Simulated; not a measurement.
# As: 6 runs along one coordinate

System: As (1 atom in the cell).
Method: Kohn-Sham DFT of a periodic cell, PBEsol, built-in PAW, no spin polarisation.

The 6 runs differ only in the geometry, by a strain of the cell at fixed fractional positions. Against run 4, the strain is εxx = η and εyy = η. The structure derives from a Materials Project entry.

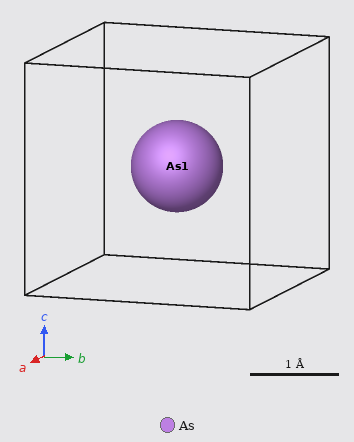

Figure 1. The structure of run 4 (ball-and-stick view of the cell of the calculation, seen slightly off an axis; atoms are numbered from 1 in the order of the input).

## Input of run 4
```yaml
crystal:
  lattice:
    - [2.7307185618, 0.0, 0.0]
    - [0.0, 2.7307185618, 0.0]
    - [0.0, 0.0, 2.7036817444]
  atoms:
    - { symbol: As, position: [0.5, 0.5, 0.5] }
hamiltonian:
  xc: pbesol
  pseudopotentials: { kind: paw }
kpoints:
  mp_grid: { grid: [8, 8, 8] }
scf:
  occupations: { method: fermi_dirac, width: 0.05 }
output:
  forces: true
  stress: true
  eigenvalues: true
```

Command:
```bash
dft run input.yaml --threads 2 --pin off --max-ram 5632MiB --backend cpu --events-out ev --progress --plain --runs-dir out
```

Lattice vectors (Å) and fractional positions of run 4:
```
   2.730719    0.000000    0.000000
   0.000000    2.730719    0.000000
   0.000000    0.000000    2.703682
As  0.500000  0.500000  0.500000
```

Run 5 differs from it as follows:
```diff
-    - [2.7307185618, 0.0, 0.0]
-    - [0.0, 2.7307185618, 0.0]
+    - [2.7577553793, 0.0, 0.0]
+    - [0.0, 2.7577553793, 0.0]
```

## Results, with one run withheld

```csv
run,strain parameter η (%),"free energy per atom, from the lowest run given (meV)",pressure (GPa)
1,−2.9703,7.42,3.42
2,−1.9802,0.99,1.36
3,−0.9901,0.00,−0.48
4,0.0000,3.36,−2.20
5,0.9901,?,?
6,2.9703,42.58,−6.26
```

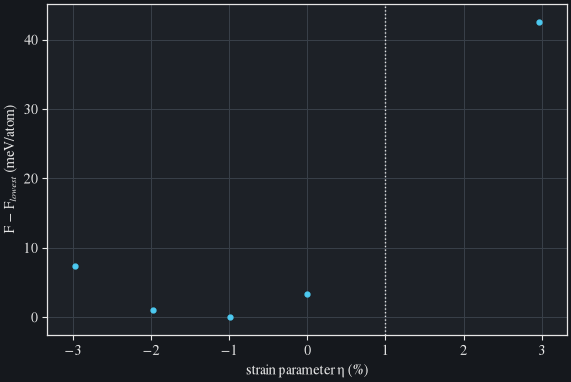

Figure 2. Free energy per atom of the runs given; the dotted line marks run 5.

Estimate the energy of run 5 from the others.

A cubic polynomial in the coordinate, fitted to the 5 runs given, misses them by at most 0.16 meV per atom. With x = η + 0.5941, it reads F = 0.69395 + 3.148 x + 2.4711 x² − 0.01619 x³ (meV per atom). At run 5 it gives 11.82 meV per atom, and the run itself gives 11.59. The fit has its minimum at η = −1.2271 %.

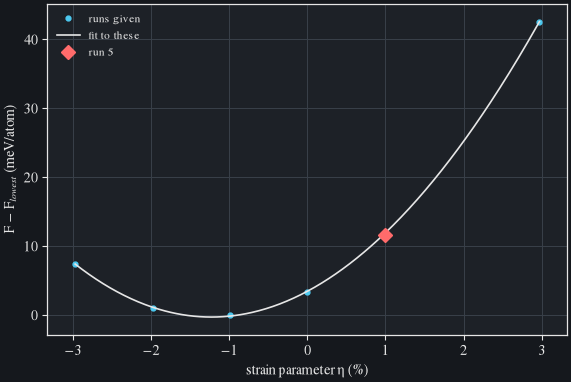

Figure 3. The fit and the withheld run.

## Output, shortened to warnings, some set-up lines, iterations and results (run 5)
```
Basis set: ecut = 420 eV, 421 PW (Γ), exchange–correlation on 40×40×40 points (8 copies of the dense FFT grid, shifted against one another)
Symmetry: 16 space group operations
k-points: 75 of 512
Initial density: superposition of atomic densities (neutral atoms: chi_scale 0, normalization atom), corrected by the library's trained network
[...]
SCF iter   1: F=—  HF=-4812.914197 eV  |F-HF|=—  |Δ(HF+E_count)|=         —  Δρ=1.59e-3  dr2=3.29e-4  ethr=1.77e-3  ⟨swp⟩=5.5  Hψ=5342  notcnv=0
SCF iter   2: F=—  HF=-4812.913911 eV  |F-HF|=—  |Δ(HF+E_count)|=   2.86e-4  Δρ=9.72e-4  dr2=1.50e-4  ethr=2.19e-6  ⟨swp⟩=2.0  Hψ=1973  notcnv=0
SCF iter   3: F=—  HF=-4812.913933 eV  |F-HF|=—  |Δ(HF+E_count)|=   2.23e-5  Δρ=2.72e-4  dr2=9.78e-6  ethr=1.00e-6  ⟨swp⟩=2.5  Hψ=1342  notcnv=0
SCF iter   4: F=—  HF=-4812.913939 eV  |F-HF|=—  |Δ(HF+E_count)|=   5.38e-6  Δρ=3.77e-5  dr2=2.91e-7  ethr=6.52e-8  ⟨swp⟩=2.8  Hψ=1446  notcnv=0
SCF iter   5: F=-4812.913939 eV  HF=-4812.913939 eV  |F-HF|=2.41e-8  |Δ(HF+E_count)|=   1.90e-7  Δρ=6.08e-6  dr2=6.57e-9  ethr=1.94e-9  ⟨swp⟩=2.0  Hψ=1436  notcnv=0
SCF iter   6: F=-4812.913939 eV  HF=-4812.913939 eV  |F-HF|=3.51e-10  |Δ(HF+E_count)|=   1.03e-8  Δρ=1.50e-6  dr2=2.24e-10  ethr=4.38e-11  ⟨swp⟩=2.6  Hψ=3155  notcnv=0
SCF 1 converged in 6 iterations: F = -4812.913939 eV  dr2 = 2.24e-10
SCF converged after 6 iterations
Free energy (F): -4812.913939 eV
Harris-Foulkes:  -4812.913939 eV  (|F-HF|=3.51e-10)
Internal energy: -4812.908976 eV  (E = F + TS)
E sigma→0 (E₀):  -4812.911457 eV
Entropy (-TS):   -0.004962 eV (-4.962 meV/atom)
Fermi energy:    10.871874 eV
--- Per-component energies (eV) ---
  E_band       = -225.943902
  E_kinetic    = 102.072414
  E_local      = -1585.573458  (includes V_loc(G=0)·N_el)
  E_nonlocal   = -668.414204
  E_hartree    = 886.536842
  E_xc         = -78.557098
  E_vxc        = -79.028504  (∫ρ·V_xc dr)
  E_paw        = -1792.439605  (= ΣΔE_a)
  E_vpaw       = 231.926080  (= ΣTr[D̂ρ^β])
  E_aug_tail   = 0.000006  (compensation charges beyond the density's cutoff)
  E_ewald      = -1677.500302
  E_core_change = 0.966429  (= ΣΔE_core)
  E_smearing   = -0.004962  (= −TS)
  E_closure    = -0.000000  (closes the sum)
  Σ components = -4812.913939   (vs F -4812.913939, Δ=0.00e0)
--- Forces (eV/Å), atoms counted from 1 ---
  atom   1  As     0.00000000    -0.00000000     0.00000000
  max |Σ_I F_I| component: 1.58e-30 eV/Å
--- Stress (GPa, compression-positive) ---
       -4.302857       0.000000       0.000000
        0.000000      -4.302857       0.000000
        0.000000       0.000000      -2.599529
  P = ⅓ Tr σ = -3.7351 GPa (-37.351 kbar)
```

Timing: 6 timed runs behind this (PBEsol single point) took 0.41 to 0.72 s of wall time each (median 0.54 s), on 2 threads of Intel Xeon 6975P-C (Granite Rapids). The hosts were shared, and the program was a development build.
